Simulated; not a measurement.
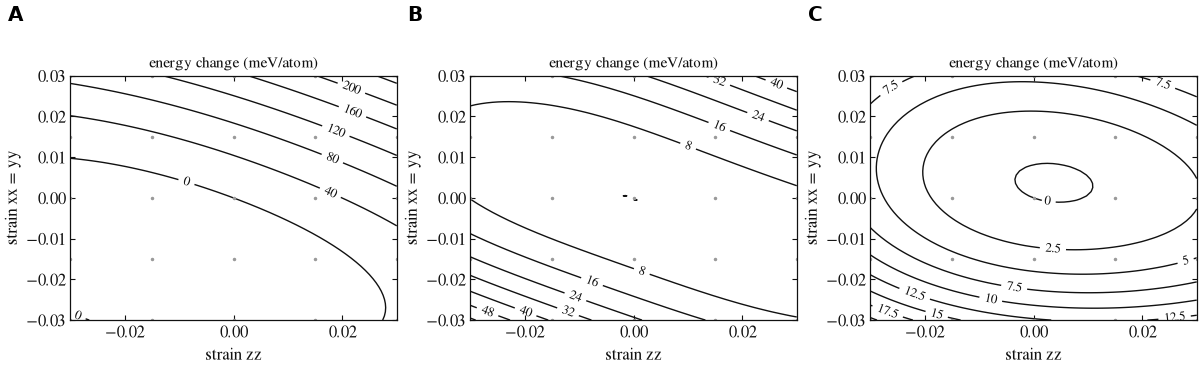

Each panel shows the map of the energy change over strain zz and strain xx = yy for one of these solids: BePd, Pm-3m (No. 221), 11.1 Å³/atom; KBr, Fm-3m (No. 225), 35.7 Å³/atom; Os, Fm-3m (No. 225), 14.7 Å³/atom.

Method: biaxial strain in the xy plane and strain along z of a crystal, fractional coordinates fixed, by plane-wave density functional theory with PAW datasets, free energies less that of the undisturbed cell, pressure positive in compression. Level: r2SCAN, no spin polarisation.

**Match the panels to the solids.**

A is Os (energy change from −36 meV/atom to 255 meV/atom); B is BePd (energy change from 0.00 meV/atom to 57.32 meV/atom); C is KBr (energy change from 0.00 meV/atom to 20.53 meV/atom).

For BePd, limits of the calculation: reference crystal is not relaxed.

For KBr, limits of the calculation: reference crystal is not relaxed.

For Os, limits of the calculation: reference crystal is not relaxed.

Timing: 75 of the runs behind this (r2SCAN single point) took 3.1 to 21 s of wall time each (median 12 s), on one thread of various Arm Neoverse processors. The hosts were shared, and the program was a development build.
